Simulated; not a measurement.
System: SiC, space group P6_3mc (No. 186).

Structure:
```
CELL_PARAMETERS angstrom
3.07600 0.00000 0.00000
-1.53800 2.66390 0.00000
0.00000 0.00000 5.04800
ATOMIC_POSITIONS crystal
Si 0.33333 0.66667 0.00000
Si 0.66667 0.33333 0.50000
C 0.33333 0.66667 0.38500
C 0.66667 0.33333 0.88500
```

Input of one of the runs behind the figure:
```
crystal:
  lattice:
    - [3.0963696491, 0.0, 0.0]
    - [-1.5481848246, 2.6815347757, 0.0]
    - [0.0, 0.0, 5.0814314379]
  atoms:
    - { symbol: Si, position: [0.3333333333, 0.6666666667, 0.0] }
    - { symbol: Si, position: [0.6666666667, 0.3333333333, 0.5] }
    - { symbol: C, position: [0.3333333333, 0.6666666667, 0.385] }
    - { symbol: C, position: [0.6666666667, 0.3333333333, 0.885] }
kpoints:
  mp_grid: { grid: [15, 15, 8] }
scf:
  occupations: { method: fermi_dirac, width: 0.08 }
hamiltonian:
  xc: pbe
  pseudopotentials: { kind: all_electron, datasets: crystal }
output:
  forces: true
  stress: true
  eigenvalues: true
  efg: { contact_densities: true }
```

Command:
```bash
dft run input.yaml --threads 1 --pin off --max-ram 4096MiB --backend cpu --events-out ev --progress --plain --runs-dir out
```

How it was computed, with an electronic-structure code: periodic Kohn-Sham DFT of a crystal at fixed atoms, scaled to the stated factor times the given cell; pressure positive in compression. Level: PBE.

method all-electron PAW; relativity scalar; k mesh 15×15×8; occupations Fermi–Dirac; smearing width 0.08 eV; nucleus Gaussian.

V(given) is 10.34 Å³/atom.

Predict the pressure and largest field gradient Vzz against V/V(given). The V/V(given) takes the values 0.96, 0.99, 1.02, 1.06.

The pressure falls from 13.7 GPa at V/V(given) 0.96 to −8.1 GPa at 1.06, and changes sign near 1.02. The largest field gradient Vzz falls from 1.712 1e21 V/m² at V/V(given) 0.96 to 1.559 1e21 V/m² at 1.06.

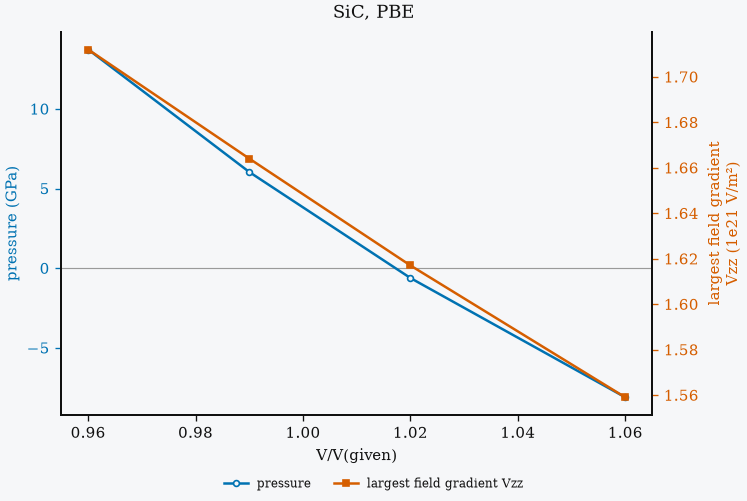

Note: the atomic fractions, and in a volume scan the shape, are frozen while scaling, which makes layered, chain and framework solids too stiff.

Time and hardware: 4 timed runs behind this (inputs of 4 atoms) needed 18 to 20 s of wall time each, on one thread of Intel Xeon Platinum 8488C (Sapphire Rapids). The hosts were shared, and the program was a development build.
